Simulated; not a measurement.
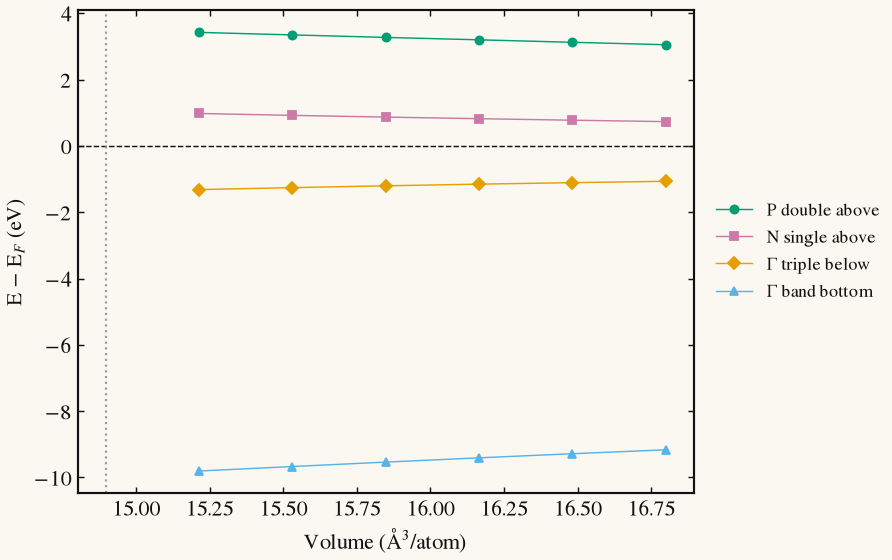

Levels at named k points against volume, from the Fermi level of each run. Each is named by its point, its degeneracy (spin aside) and its side of the Fermi level at the middle volume, where it is the nearest level on that side; the band bottom is the lowest valence level above the core-like shells. One run is left out (dotted line).

System: bcc W, space group Im-3m, 1 atom in the primitive cell. The cell is scaled at fixed shape and fractional positions; at the middle volume, cubic a = 3.165 Å. LDA, built-in PAW, no spin polarisation, no spin-orbit coupling, 12×12×12 k mesh, 420 eV cutoff, Fermi-Dirac smearing of 0.05 eV.

```
       volume  P double above (eV)  N single above (eV)  Γ triple below (eV)  Γ band bottom (eV)
15.21 Å³/atom                 3.42                 0.98                −1.32               −9.80
15.53 Å³/atom                 3.35                 0.92                −1.26               −9.67
15.85 Å³/atom                 3.27                 0.87                −1.20               −9.54
16.16 Å³/atom                 3.20                 0.82                −1.15               −9.41
16.48 Å³/atom                 3.12                 0.77                −1.11               −9.28
16.80 Å³/atom                 3.05                 0.73                −1.07               −9.16
```

> Estimate the levels at 14.90 Å³/atom.

Fits against the logarithm of the volume give +3.50 eV for P double above, +1.02 eV for N single above, −1.37 eV for Γ triple below and −9.94 eV for Γ band bottom. The run gives +3.50, +1.04, −1.38 and −9.94 eV; the largest miss is 0.02 eV.

> How does the occupied bandwidth scale with volume?

The Fermi level lies 9.94 eV above the band bottom at the smallest volume and 9.16 eV at the largest, a power law of about V^−0.68.

Spin-orbit coupling is left out, which matters for W. The PAW data sets were made with another functional. The Fermi level is that of this mesh and smearing. The pressure runs from 12 to −24 GPa along the series.

Wall time of the runs: LDA single point (6 runs), 0.47 to 0.62 s each on 2 threads of Arm Neoverse V2; LDA band structure, 1 s on 2 threads of Intel Xeon at 2.7 GHz. Launch command: `dft run input.yaml --threads 2 --pin off --max-ram 5632MiB --backend cpu --events-out ev --progress --plain --runs-dir out`. The times give a sense of scale, and aren't a controlled comparison. The hosts were shared with other jobs. The program was a development build.
